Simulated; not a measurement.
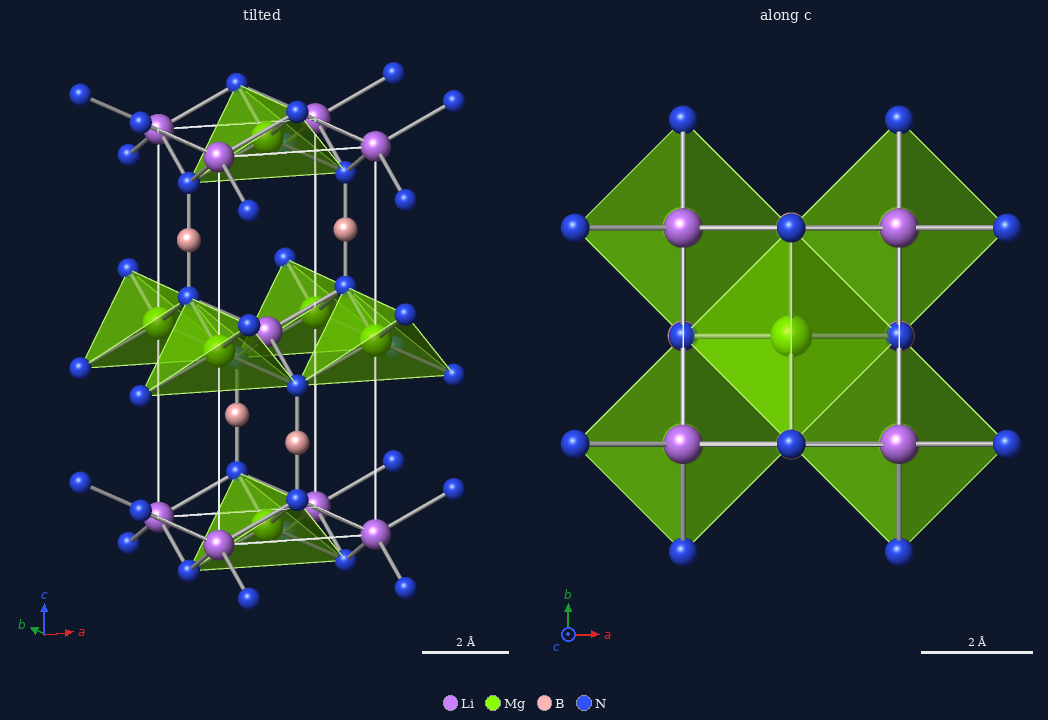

Crystal structure, polyhedral style, seen slightly off an axis and along the c axis. One conventional unit cell is outlined, and atoms on its boundary appear in each equivalent place. Some atoms of the next cells are drawn as well.

LiMgBN2, space group I-4m2 (No. 119), a = 3.908 Å, b = 3.908 Å, c = 9.180 Å, α = 90.00°, β = 90.00°, γ = 90.00°. Starting structure: a structure listed in the Materials Project. The cell was then strained or its atoms displaced on purpose. It was the input of a calculation with the program.

This one geometry was computed with an electronic-structure code (DFT, plane waves, PAW) at three levels of theory: HSE06, r2SCAN and PBE. It was relaxed with r2SCAN and then strained.

### Which level gives the highest pressure at this volume, and what does that say about its equilibrium volume?

Highest: PBE (-5.5 GPa), which points to the largest equilibrium volume. Lowest, with the smallest volume: HSE06 (-7.9 GPa) and r2SCAN (-7.7 GPa). Levels within 0.5 GPa of each other can't be told apart.

### How does the band gap change with the level of theory?

PBE: a gap of 2.45 eV, indirect; r2SCAN: a gap of 2.72 eV, indirect; HSE06: a gap of 3.54 eV, indirect.

### Collect the results in a table.

| level | cutoff (eV) | k-mesh of the run's cell | gap (eV) | pressure (GPa) |
| --- | --- | --- | --- | --- |
| HSE06 | 420 | 6×6×6 | 3.54 | -7.9 |
| r2SCAN | 500 | 10×10×10 | 2.72 | -7.7 |
| PBE | 420 | 10×10×10 | 2.45 | -5.5 |

Gaps are taken on the k-mesh or band path of each run.

Wall-clock times with 5 atoms in the input: PBE single point, 3.9 s; r2SCAN single point, 9.3 s; HSE06 single point, 61 s. They ran on 4 threads of Arm Neoverse V2. Launch command: `dft run input.yaml --threads 4 --pin off --max-ram 4608MiB --backend cpu --events-out ev --progress --plain --runs-dir out`. The times give a sense of scale, and aren't a controlled comparison. The hosts were shared with other jobs. The program was a development build.
